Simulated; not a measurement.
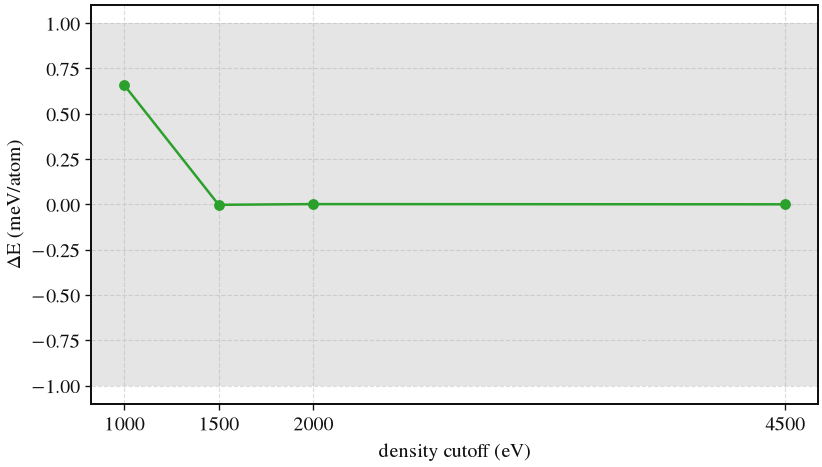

Scan of the density cutoff.
The run: BaTiO₃ (R3m, 5 atoms in the cell), by the program, DFT r2SCAN, scalar-relativistic, plane waves, PAW; cutoff 500 eV, 6×6×6 k-mesh, Gaussian smearing of 0.02 eV.
ΔE is the free energy less its value at the largest setting, 4500 eV.
Dashed lines or grey bands mark the tolerance: 1 meV/atom.
The atoms sit off their equilibrium sites.

Q: What is enough for the free energy to 1 meV/atom?

A: The free energy is within 1 meV/atom of the largest setting's value at every setting shown, 1000 eV included. The largest deviation is 0.7 meV/atom.

Run times: 4 timed runs behind this (r2SCAN single point) needed 14 to 22 s of wall time each, on one thread of Intel Xeon Platinum 8259CL (Skylake/Cascade Lake). Shared hosts; development build.
